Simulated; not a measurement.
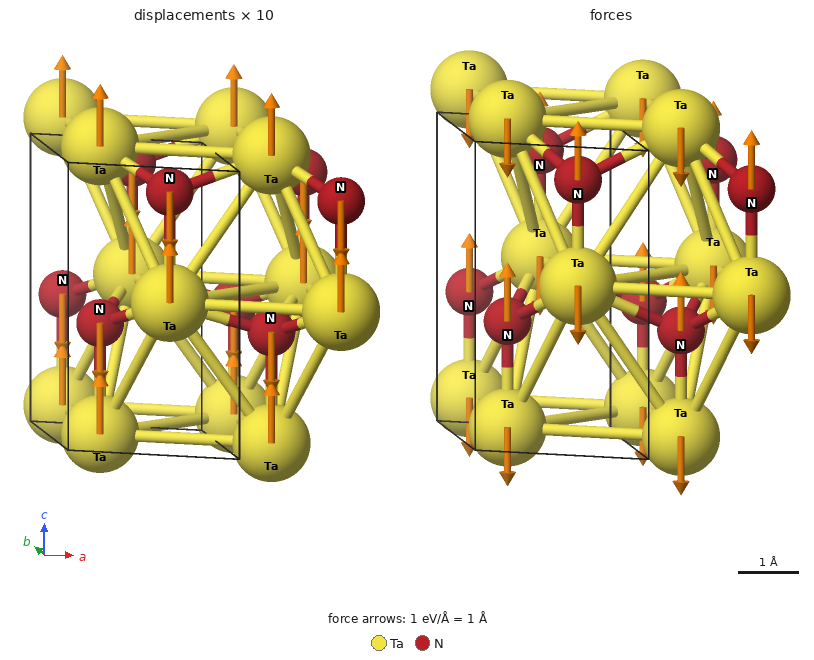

Left: a symmetric starting cell of TaN, with orange arrows for the displacements applied to it (without the part that the change of the cell carries along). Right: the displaced structure with the computed forces. Besides, the cell is strained by +7.3 % along c and +1.3 % across it (volume +10.0 %). The picture is a ball-and-stick view of the cell of the calculation, repeated 2 × 2 × 1 with one cell outlined, seen slightly off an axis.

The calculation used DFT PBEsol, scalar-relativistic, plane waves, PAW. Settings: plane-wave cutoff 420 eV; k-point mesh 15 × 15 × 8; occupations gaussian; smearing width 0.1 eV; no spin polarisation.

Question: Where do the forces point?

Answer: Atoms are displaced by 0.11 Å relative to the cell. No relaxation follows. The starting cell wasn't computed here and needn't be at equilibrium, so the pressure needn't be due to the change alone. The pressure is 68.2 GPa (not all of it need come from the change, since the unchanged cell can be under pressure at this level too). The principal stresses (compression positive) are 102.8 GPa along c and 50.9 GPa across it. The largest forces, 1 eV/Å, act on Ta and N. The forces point straight back along the displacements (cosine −1.00). Among the bonded contacts that change: Ta–Ta 3.033 → 3.193 Å, N–Ta 1.850 → 1.964 Å, N–Ta 1.902 → 1.825 Å, Ta–Ta 3.050 → 3.088 Å. The space group stays P6_3mc (No. 186).

Time and hardware: the PBEsol single point behind this (4 atoms in its input) took 9.6 s (wall time) on one thread (processor not recorded). The program was a development build.
